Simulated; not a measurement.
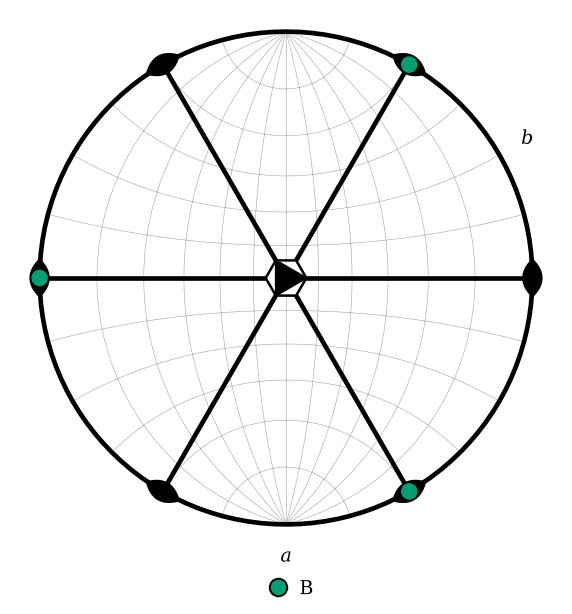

For BN, the geometry relaxed with the program, DFT PBE, scalar-relativistic, plane waves, PAW: directions from one nitrogen atom at (2/3, 1/3, 1/2) to its bonded neighbours, in stereographic projection down c (filled: above the plane of the page or in it, open: below). Geometry calculated from the standardised cell; symmetry tolerance 0.002 Å.

Neighbours are counted up to 1.80 Å for B. The symmetry elements of the site are drawn in: heavy lines are mirror planes (a heavy rim: a mirror in the plane of the page); lens, triangle, square and hexagon are 2-, 3-, 4- and 6-fold axes, a lens in an open square is −4, a triangle in an open hexagon −6; thin dashed diameters join the ends of axes that lie in the page; a small open circle marks inversion.

```cif
data_structure
_symmetry_space_group_name_H-M 'P 1'
_symmetry_Int_Tables_number 1
_cell_length_a 2.5121
_cell_length_b 2.5121
_cell_length_c 8.3612
_cell_angle_alpha 90.000
_cell_angle_beta 90.000
_cell_angle_gamma 120.000
_cell_volume 45.70
loop_
_atom_site_label
_atom_site_type_symbol
_atom_site_fract_x
_atom_site_fract_y
_atom_site_fract_z
_atom_site_occupancy
B1 B 0.00000 0.00000 0.00000 1
B2 B 0.33333 0.66667 0.50000 1
N1 N 0.33333 0.66667 0.00000 1
N2 N 0.66667 0.33333 0.50000 1
```

How many neighbours are there, and at what angles?

Answer. 3: 3 B at 1.45 Å. Angles between bonds: 120° (3×).

What is the site's symmetry in the crystal?

Answer. Point group -6m2 (D3h), order 12: one −6 axis, three twofold axes, four mirror planes. In P-6m2 (No. 187) this is Wyckoff position 1f.

Time and hardware: a run of the PBE cell relaxation behind this (4 atoms in its input) took 7.6 s on one thread of Arm Neoverse V1, with a peak memory of 0.32 GiB. Launch command: `dft run input.yaml --threads 1 --pin off --max-ram 2560MiB --backend cpu --events-out ev --progress --plain --runs-dir out`. The host was shared with other jobs. The program was a development build.
